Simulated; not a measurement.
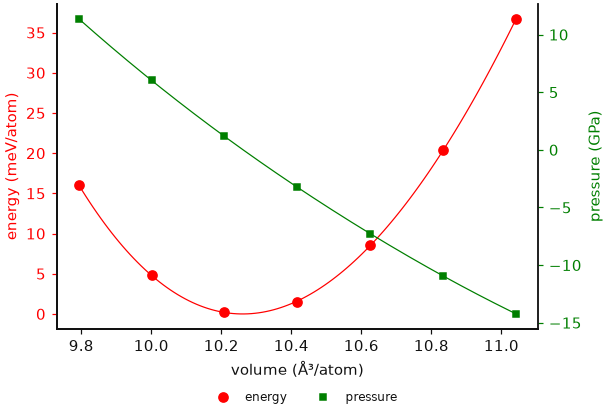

Figure. Energy and pressure against volume for AlN, space group F-43m (No. 216).

A third-order Birch–Murnaghan fit gives V0 = 10.26 Å³/atom, B0 = 223 GPa and B′ = 3.9. The energy is 16.08 meV/atom at volume 9.79 Å³/atom and 36.70 meV/atom at 11.04 Å³/atom; the lowest computed point is at volume 10.21 Å³/atom (0.23 meV/atom). The pressure falls from 11.39 GPa at volume 9.79 Å³/atom to −14.24 GPa at 11.04 Å³/atom, and changes sign near 10.26 Å³/atom.

Computed with an electronic-structure code: plane-wave DFT, no spin polarisation; energies at scaled volumes of the given cell, shape and fractions fixed, counted from the fit's minimum, third-order Birch-Murnaghan fit. Level: HISS.

```csv
setting,value
k mesh,5×5×5
occupations,Fermi–Dirac
smearing width,0.05 eV
potentials,built-in PAW
wave cutoff,420 eV
density cutoff,1680 eV
```

Starting cell:
```cif
data_structure
_symmetry_space_group_name_H-M 'P 1'
_symmetry_Int_Tables_number 1
_cell_length_a 3.0886
_cell_length_b 3.0886
_cell_length_c 3.0886
_cell_angle_alpha 60.000
_cell_angle_beta 60.000
_cell_angle_gamma 60.000
_cell_volume 20.83
loop_
_atom_site_label
_atom_site_type_symbol
_atom_site_fract_x
_atom_site_fract_y
_atom_site_fract_z
_atom_site_occupancy
Al1 Al 0.00000 0.00000 0.00000 1
N1 N 0.25000 0.25000 0.25000 1
```

Keep in mind: coarse k mesh.

The HISS equation of state behind this (2 atoms in its input) took 38 s on 2 threads of Arm Neoverse V1. The host was shared, and the program was a development build.
